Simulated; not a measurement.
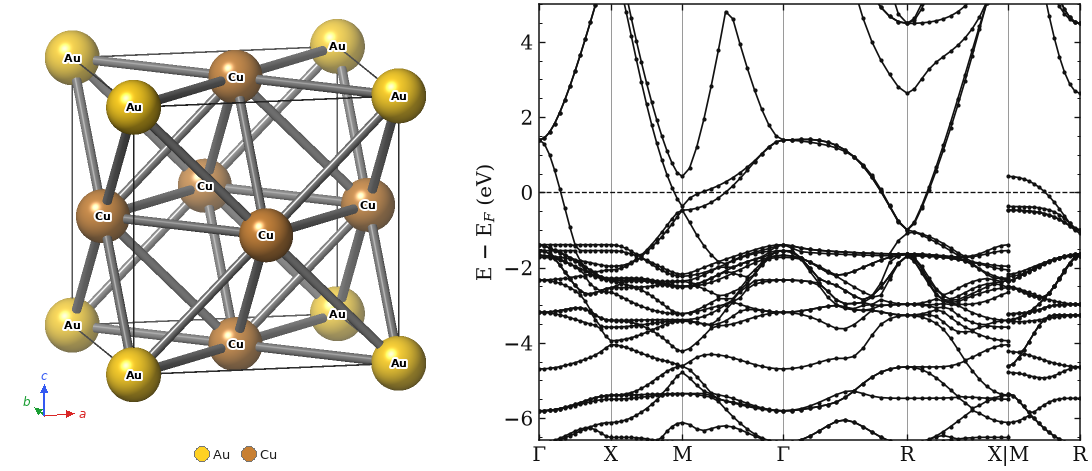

Band structure, beside the structure. Energies are counted from the Fermi level.

The material is AuCu3, space group Pm-3m (No. 221), 4 atoms in the cell; cubic a = 3.740 Å.

Computed with an electronic-structure code: r2SCAN, built-in PAW, no spin polarisation, no spin-orbit coupling, 7×7×7 k mesh, 500 eV cutoff, Fermi-Dirac smearing of 0.05 eV.

### Metal, semiconductor or insulator?

A metal: 3 bands cross the Fermi level along this path.

### On which lines of the path do bands cross the Fermi level?

Bands cross the Fermi level on every line of the path.

Spin-orbit coupling is left out, which matters for Au. The PAW data sets were made with another functional.

Cost: a run of the r2SCAN band structure behind this (4 atoms in its input) took 8.3 s on 2 threads of Arm Neoverse V2, with a peak memory of 0.48 GiB. The host was shared, and the program was a development build.
